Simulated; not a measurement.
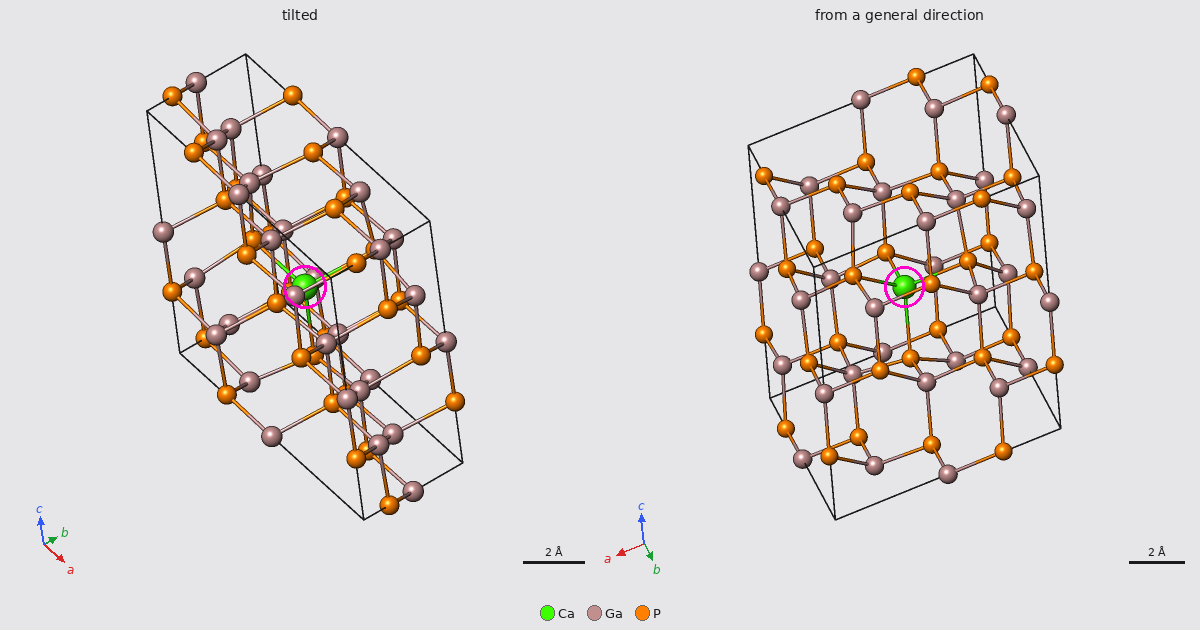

This ball-and-stick model is shown slightly off an axis and from a general direction. The lines enclose the supercell; boundary atoms appear with their images. The host is GaP, in a cell of 32 sites, and the cell is neutral. A ring marks the defect's site.

What defect is present?

Calcium on a gallium site (a substitutional impurity). It is bonded to four P in a tetrahedral arrangement at about 2.7 Å.

Results below were computed with an electronic-structure code, DFT PBEsol, scalar-relativistic, plane waves, PAW; the settings were cutoff 420 eV, a 2×2×2 mesh of k-points, Gaussian smearing of 0.02 eV, collinear spins.

Is there a net moment in the defective cell?

Yes, a net moment of 1.0 μB per cell in this solution.

The atoms were relaxed in the host's cell with DFT PBEsol, scalar-relativistic, plane waves, PAW.

The PBEsol relaxation behind this (32 atoms in its input) took 52 s on 8 threads of Arm Neoverse V2, with a peak memory of 2.4 GiB. The machine was shared, and the program was a development build.
